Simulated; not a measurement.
The coordinates of a crystal:

```cif
data_structure
_symmetry_space_group_name_H-M 'P 1'
_symmetry_Int_Tables_number 1
_cell_length_a 7.5193
_cell_length_b 7.5193
_cell_length_c 23.3861
_cell_angle_alpha 90.000
_cell_angle_beta 90.000
_cell_angle_gamma 120.000
_cell_volume 1145.11
loop_
_atom_site_label
_atom_site_type_symbol
_atom_site_symmetry_multiplicity
_atom_site_Wyckoff_symbol
_atom_site_fract_x
_atom_site_fract_y
_atom_site_fract_z
_atom_site_occupancy
B1 B 1 a 0.11111 0.22222 0.32817 1
B2 B 1 a 0.77778 0.22222 0.32817 1
B3 B 1 a 0.44444 0.22222 0.32817 1
B4 B 1 a 0.44444 0.55556 0.32817 1
B5 B 1 a 0.11111 0.55556 0.32817 1
B6 B 1 a 0.77778 0.55556 0.32817 1
B7 B 1 a 0.77778 0.88889 0.32817 1
B8 B 1 a 0.44444 0.88889 0.32817 1
B9 B 1 a 0.11111 0.88889 0.32817 1
N1 N 1 a 0.88889 0.11111 0.32817 1
N2 N 1 a 0.55556 0.11111 0.32817 1
N3 N 1 a 0.22222 0.11111 0.32817 1
N4 N 1 a 0.22222 0.44444 0.32817 1
N5 N 1 a 0.88889 0.44444 0.32817 1
N6 N 1 a 0.55556 0.44444 0.32817 1
N7 N 1 a 0.55556 0.77778 0.32817 1
N8 N 1 a 0.22222 0.77778 0.32817 1
N9 N 1 a 0.88889 0.77778 0.32817 1
B10 B 1 a 0.88638 0.11192 0.47173 1
B11 B 1 a 0.55297 0.11190 0.47163 1
B12 B 1 a 0.21962 0.11186 0.47157 1
B13 B 1 a 0.21961 0.44525 0.47166 1
B14 B 1 a 0.88646 0.44528 0.47126 1
B15 B 1 a 0.55290 0.44518 0.47122 1
B16 B 1 a 0.55303 0.77864 0.47165 1
B17 B 1 a 0.21960 0.77862 0.47158 1
B18 B 1 a 0.88653 0.77876 0.47127 1
N10 N 1 a 0.10856 0.22305 0.47178 1
N11 N 1 a 0.77524 0.22307 0.47172 1
N12 N 1 a 0.44191 0.22305 0.47155 1
N13 N 1 a 0.44190 0.55637 0.47164 1
N14 N 1 a 0.10854 0.55637 0.47154 1
N15 N 1 a 0.77519 0.55636 0.47094 1
N16 N 1 a 0.77524 0.88969 0.47168 1
N17 N 1 a 0.44190 0.88971 0.47183 1
N18 N 1 a 0.10859 0.88975 0.47129 1
P1 P 1 a 0.80301 0.59156 0.61420 1
H1 H 1 a 0.71624 0.38044 0.59843 1
H2 H 1 a 0.73032 0.54077 0.67183 1
H3 H 1 a 0.62412 0.59737 0.59626 1
```

**Work out the structure from the coordinates.**

The material is B₁₈PH₃N₁₈. Content of the cell: 18 B, 1 P, 3 H, 18 N (Z = 1). The polyhedra are BN3 triangles; they share corners. The coordination shell of B holds three N in a trigonal planar arrangement at 1.45 Å. N bonds to three B in a trigonal planar arrangement at 1.45 Å. About every P there are three H in a trigonal pyramidal arrangement at 1.43 Å. The neighbours of H is one P at 1.43 Å.

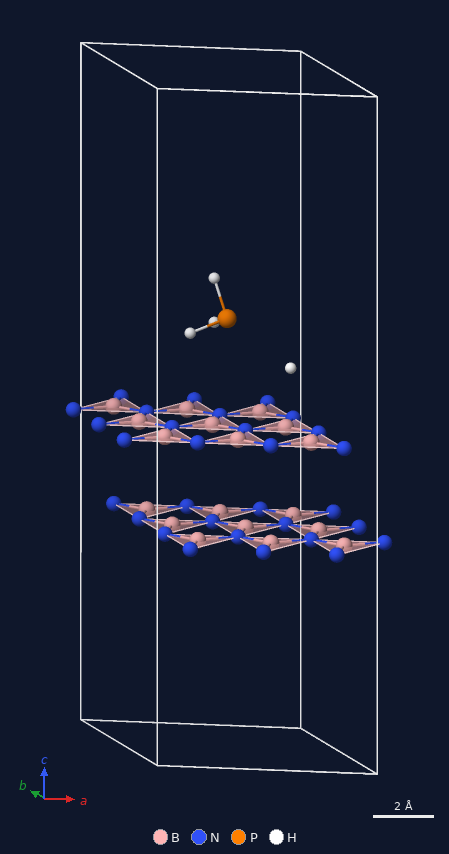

View slightly off an axis, drawn as a polyhedral model. One simulation cell is framed, with atoms on its boundary repeated. A few atoms beyond the faces are included. Colours: boron pink, phosphorus orange, hydrogen white, nitrogen blue.

The cell started as a structure based on an entry of the Crystallography Open Database, from which, or from its relaxed cell, a slab was cut and an adsorbate added. Earlier steps of the study may have refined or changed the cell and positions. The program was used for an electronic-structure calculation on it.

Cost: the PBE+D3(BJ) single point behind this (40 atoms in its input) took 34 s on 4 threads of Arm Neoverse V1, with a peak memory of 2.8 GiB. Launch command: `dft run input.yaml --threads 4 --pin off --max-ram 10240MiB --backend cpu --events-out ev --progress --plain --runs-dir out`. The host was shared, so the time is rough. The program was a development build.
